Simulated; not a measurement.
GaN: band-structure calculation (part 2 of 2)

GaN (F-43m, 2 atoms in the cell); DFT, HSE06, plane waves, PAW, no spin polarisation; cutoff 420 eV, 6×6×6 k-mesh, fixed occupations. The structure derives from a Materials Project entry. The geometry comes from this level: r2SCAN (a point of a series of strains). It belongs to a series of runs on one base structure; here: hydrostatic strain -0.5%.

Geometry of the input (Å; fractional positions):
```
0.0000  2.2368  2.2368
2.2368  0.0000  2.2368
2.2368  2.2368  0.0000
Ga 0.0000  0.0000  0.0000
N  0.7500  0.7500  0.7500
```

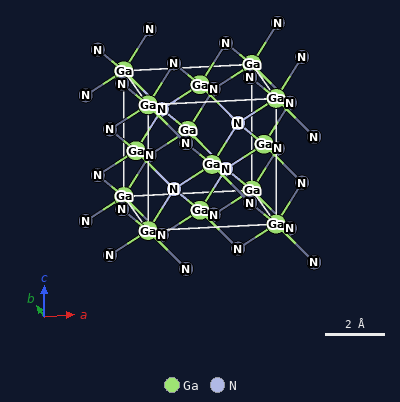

*The structure (ball-and-stick view of the cell 4 times as large as that of the calculation, set on its symmetry axes, seen slightly off an axis; neighbours outside the cell are drawn fainter).*

What the program printed, continued
```
SCF iter   1: F=—  HF=-4168.391925 eV  |F-HF|=—  |Δ(HF+E_count)|=         —  Δρ=1.77e-2  dr2=2.79e-2  ethr=6.53e-7  ⟨swp⟩=5.9  Hψ=1127  notcnv=0
preconditioner: auto → none  [insulator: Δε(μ)=3.081 eV  Ē_g=22.151 eV  n_scr=8 (ndim 8)  ℏωp=33.3 eV  f_vac=0.001]
SCF iter   2: F=—  HF=-4168.378313 eV  |F-HF|=—  |Δ(HF+E_count)|=   1.36e-2  Δρ=4.26e-3  dr2=2.82e-3  ethr=6.53e-7  ⟨swp⟩=4.0  Hψ=896  notcnv=0
SCF iter   3: F=—  HF=-4168.385703 eV  |F-HF|=—  |Δ(HF+E_count)|=   7.39e-3  Δρ=4.32e-3  dr2=1.53e-3  ethr=6.53e-7  ⟨swp⟩=4.0  Hψ=892  notcnv=0
SCF iter   4: F=—  HF=-4168.385472 eV  |F-HF|=—  |Δ(HF+E_count)|=   2.32e-4  Δρ=1.47e-3  dr2=2.54e-4  ethr=6.53e-7  ⟨swp⟩=3.4  Hψ=696  notcnv=0
SCF iter   5: F=—  HF=-4168.385474 eV  |F-HF|=—  |Δ(HF+E_count)|=   2.62e-6  Δρ=3.81e-4  dr2=3.80e-5  ethr=6.53e-7  ⟨swp⟩=3.0  Hψ=571  notcnv=0
SCF iter   6: F=-4168.385591 eV  HF=-4168.385603 eV  |F-HF|=1.19e-5  |Δ(HF+E_count)|=   1.29e-4  Δρ=2.65e-4  dr2=6.34e-6  ethr=1.58e-7  ⟨swp⟩=3.6  Hψ=696  notcnv=0
SCF 2 stopped early in 6 iterations: F = -4168.385591 eV  dr2 = 6.34e-6
  greatest PAW one-centre occupation: 0.996 electrons in one spin orbital (limit 2), on the Ga atom at site 0 (counted from 0), in its partial waves of l = 2
hybrid outer 1: dexx = +8.586e-3 eV, tail = 5.55e-5 eV
Exchange kernel: α = 0.2500, screened, ω = 0.2079 Å⁻¹, Wigner–Seitz truncation, v(0) = 1042.0372 eV·Å³, q-mesh 6×6×6, nearest image of the exchange supercell L = 18.98 Å, pair-density grid 15×15×15, without the augmentation charges, whose exchange is taken in its separable form by FFT convolution over the k-point mesh (sized by the pseudopotential files, 18×18×18 at the most), smooth part of the exact exchange by density-matrix convolution
Frozen-core exchange: fock
SCF iter   1: F=—  HF=-4168.385340 eV  |F-HF|=—  |Δ(HF+E_count)|=         —  Δρ=9.87e-5  dr2=2.51e-6  ethr=1.54e-6  ⟨swp⟩=2.7  Hψ=506  notcnv=0
preconditioner: auto → none  [insulator: Δε(μ)=3.123 eV  Ē_g=21.979 eV  n_scr=8 (ndim 8)  ℏωp=33.3 eV  f_vac=0.001]
iter 2 solved again at ethr=9.11e-11 eV; its pass at ethr=1.30e-8 eV (dr2=1.64e-8 eV) is discarded
SCF iter   2: F=—  HF=-4168.385341 eV  |F-HF|=—  |Δ(HF+E_count)|=   9.12e-7  Δρ=1.46e-5  dr2=9.59e-8  ethr=9.11e-11  ⟨swp⟩=2.6  Hψ=1284  notcnv=0
SCF iter   3: F=—  HF=-4168.385342 eV  |F-HF|=—  |Δ(HF+E_count)|=   9.57e-7  Δρ=2.24e-5  dr2=7.21e-8  ethr=9.11e-11  ⟨swp⟩=4.0  Hψ=864  notcnv=0
SCF iter   4: F=-4168.385342 eV  HF=-4168.385342 eV  |F-HF|=2.82e-11  |Δ(HF+E_count)|=   3.67e-8  Δρ=1.26e-6  dr2=2.05e-9  ethr=9.11e-11  ⟨swp⟩=4.0  Hψ=745  notcnv=0
SCF 3 converged in 4 iterations: F = -4168.385342 eV  dr2 = 2.05e-9
  Residual-converged pass: ⟨swp⟩=2.0  Hψ=359  notcnv=0  max |occ|·‖R‖ = 1.7e-6 eV (tolerance 2.4e-6 eV)  dr2=2.05e-9  dr2_onsite=7.00e-11  max |Δocc| = 0.0e0
hybrid outer 2: dexx = +9.043e-7 eV, tail = 1.30e-8 eV, Δε = 7.61e-3 eV (about 1.51e-4 eV left of the loop's levels)
NSCF: frozen V_eff on 6 k-points
hybrid SCF converged: 2 outer / 10 inner (+2 warm-up), last move |dexx| = 9.04e-7 eV, tail = 1.30e-8 eV
Stability not checked: this state was not tested for a lower state beside it, because the functional holds exact exchange (a hybrid, or Hartree-Fock), whose exchange loop this test does not read (fock_operator; see scf.lower_state_search)
Free energy (F): -4168.385341 eV
Frozen-core exchange: fock
Harris-Foulkes:  -4168.385341 eV  (|F-HF|=2.82e-11)
Internal energy: -4168.385341 eV  (E = F + TS)
E sigma→0 (E₀):  -4168.385341 eV
Fermi energy:    9.155265 eV
--- Per-component energies (eV) ---
  E_band       = -41.297711
  E_kinetic    = 247.558641
  E_local      = -1935.876663  (includes V_loc(G=0)·N_el)
  E_nonlocal   = 474.807060
  E_hartree    = 895.837225
  E_xc         = -103.825672
  E_vxc        = -107.482150  (∫ρ·V_xc dr)
  E_exx        = -62.084610  (= α·E_x^exact, valence–valence)
  E_paw        = -2085.610169  (= ΣΔE_a)
  E_vpaw       = -387.809245  (= ΣTr[D̂ρ^β])
  E_aug_tail   = 0.000038  (compensation charges beyond the density's cutoff)
  E_ewald      = -1599.281291
  E_core_change = 0.090099  (= ΣΔE_core)
  E_smearing   = -0.000000  (= −TS)
  E_closure    = -0.000000  (closes the sum)
  Σ components = -4168.385341   (vs F -4168.385341, Δ=9.09e-13)
--- Forces (eV/Å), atoms counted from 1 ---
  atom   1  Ga    -0.00000000     0.00000000     0.00000000
  atom   2  N      0.00000000     0.00000000    -0.00000000
  max |Σ_I F_I| component: 5.55e-17 eV/Å
--- Stress (GPa, compression-positive) ---
        3.326189      -0.000000      -0.000000
       -0.000000       3.326189       0.000000
       -0.000000       0.000000       3.326189
  P = ⅓ Tr σ = 3.3262 GPa (33.262 kbar)
--- Band table (eV; the first three rows and the last of 16) ---
  k-point 0: bands = ["-8.4727", "-6.5401", "-6.5401", "-6.5401", "-6.2053", "-6.2053", "9.1553", "9.1553", "9.1553", "12.2789", "21.2307", "21.2307", "21.2307"]
  k-point 1: bands = ["-8.2172", "-6.5063", "-6.5063", "-6.3432", "-6.2072", "-6.2072", "6.7508", "8.8556", "8.8556", "13.9290", "20.1770", "21.6287", "21.6287"]
  k-point 2: bands = ["-7.8994", "-6.4592", "-6.4592", "-6.1879", "-6.1879", "-5.4284", "3.3014", "8.3251", "8.3251", "15.2109", "19.5803", "21.5216", "21.5216"]
  k-point 15: bands = ["-7.7329", "-6.3874", "-6.3388", "-6.2287", "-6.1687", "-3.7394", "2.8574", "5.3470", "5.4104", "15.7200", "19.0011", "22.2746", "22.4649"]
```

File bands.tsv
```
# k_distance	band_0	band_1	band_2	band_3	band_4	band_5	band_6	band_7	band_8	band_9	band_10	band_11	band_12
# fermi_ev = 9.155265
# lock_threshold_ev = 1e-6
# [0, 0, 0] at k_distance = 0.000000
# [-0.5, -0.5, 0] at k_distance = 1.404498
# [-0.375, -0.375, 0.25] at k_distance = 1.901063
# [-0.375, 0, 0.375] at k_distance = 2.761139
# [0, 0, 0.5] at k_distance = 3.621215
# [-0.5, -0.25, 0.25] at k_distance = 4.614345
# levels_relative_to = fermi_ev
# free_energy_ev = -4168.385341
# largest_residual_norms_ev = 3.761e-4 3.760e-4 4.475e-4 5.894e-4 9.785e-4 6.183e-4 2.040e-4 1.626e-4 2.840e-4 6.212e-4 6.137e-4 7.936e-4 9.445e-4
0.000000	-17.628003	-15.695348	-15.695348	-15.695348	-15.360569	-15.360569	-0.000000	-0.000000	-0.000000	3.123603	12.075434	12.075434	12.075434
1.404498	-16.897568	-15.582437	-15.395729	-15.395729	-15.286513	-13.103112	-6.664605	-2.985257	-2.985257	4.463347	8.291411	13.754945	16.266188
1.901063	-16.894141	-15.561890	-15.441173	-15.432839	-15.324692	-12.957166	-6.330502	-4.697224	-2.399815	6.259911	9.784224	12.998415	14.904236
2.761139	-16.894141	-15.561890	-15.441173	-15.432839	-15.324692	-12.957166	-6.330502	-4.697224	-2.399815	6.259911	9.784224	12.998415	14.904236
3.621215	-16.990030	-15.604042	-15.604042	-15.319422	-15.319422	-13.669261	-7.691193	-1.069272	-1.069272	6.243818	10.529705	12.025372	12.025372
4.614345	-16.884977	-15.527731	-15.524602	-15.368407	-15.349725	-12.825666	-6.122483	-4.122033	-3.965203	7.566581	10.545967	12.104063	12.730918
```

File rho_z.tsv
```
# z_ang	rho[e/angstrom^3]
# format = dft-planar-average/11
# lattice	0.000000000	2.236808280	2.236808280
# lattice	2.236808280	0.000000000	2.236808280
# lattice	2.236808280	2.236808280	0.000000000
# sites	2
# site	31	0.000000000	0.000000000	0.000000000
# site	7	3.355212420	3.355212420	3.355212420
0.000000	2.221332e0
0.131805	1.950713e0
0.263610	1.417825e0
0.395416	8.914072e-1
0.527221	5.291708e-1
0.659026	3.306364e-1
0.790831	2.340664e-1
0.922636	1.895626e-1
1.054442	1.730333e-1
1.186247	1.757339e-1
1.318052	1.945385e-1
1.449857	2.294468e-1
1.581662	2.819637e-1
1.713467	3.536956e-1
1.845273	4.433753e-1
1.977078	5.417289e-1
2.108883	6.356767e-1
2.240688	7.187733e-1
2.372493	7.950739e-1
2.504299	8.834864e-1
2.636104	1.028749e0
2.767909	1.294872e0
2.899714	1.695422e0
3.031519	2.090171e0
```

File v_z.tsv
```
# z_ang	v_es[eV]	v_tot[eV]
# format = dft-planar-average/11
# xc	hse06
# density_cutoff_ev	1680
# datasets	Ga=:simpson_from_first_knot:soft:fock:shift=0	N=:simpson_from_first_knot:soft:fock:shift=0
# lattice	0.000000000	2.236808280	2.236808280
# lattice	2.236808280	0.000000000	2.236808280
# lattice	2.236808280	2.236808280	0.000000000
# sites	2
# site	31	0.000000000	0.000000000	0.000000000
# site	7	3.355212420	3.355212420	3.355212420
0.000000	2.921166e0	-7.614611e0
0.131805	3.622343e0	-6.504799e0
0.263610	4.103407e0	-5.542220e0
0.395416	4.651243e0	-4.451136e0
0.527221	5.387933e0	-3.124453e0
0.659026	6.345216e0	-1.558157e0
0.790831	7.537370e0	1.298176e-1
0.922636	8.884687e0	1.715844e0
1.054442	1.019563e1	3.073697e0
1.186247	1.120977e1	4.086264e0
1.318052	1.179453e1	4.594916e0
1.449857	1.191047e1	4.477326e0
1.581662	1.135416e1	3.547566e0
1.713467	1.005534e1	1.789744e0
1.845273	8.190014e0	-5.756066e-1
1.977078	5.966764e0	-3.298318e0
2.108883	3.603883e0	-6.134409e0
2.240688	1.448476e0	-8.715690e0
2.372493	-1.348582e-1	-1.066629e1
2.504299	-9.376703e-1	-1.177334e1
2.636104	-9.448106e-1	-1.198702e1
2.767909	-3.022096e-1	-1.141848e1
2.899714	7.420893e-1	-1.031299e1
3.031519	1.904614e0	-8.952320e0
```

Key numbers

```json
{"quantity": "outcome", "value": "converged"}
{"quantity": "space group (tolerance 0.01 Å)", "value": "F-43m (216)"}
{"quantity": "electrons treated", "value": "18"}
{"quantity": "free energy", "value": "−4168.3853 eV"}
{"quantity": "Fermi energy", "value": "9.155 eV"}
{"quantity": "gap on the k-point mesh", "value": "3.12 eV"}
{"quantity": "pressure", "value": "3.33 GPa"}
{"quantity": "largest force (length of the vector)", "value": "under 0.001 eV/Å"}
{"quantity": "hardware", "value": "4 threads of Arm Neoverse N1, 16 GiB of memory available, shared host"}
{"quantity": "wall time", "value": "23 s (CPU time 81 s)"}
{"quantity": "peak memory", "value": "0.74 GiB"}
```

Notes

Warnings of the run: the exchange loop's threshold is looser than advised for the stress; the SCF threshold is looser than advised for the printed stress.
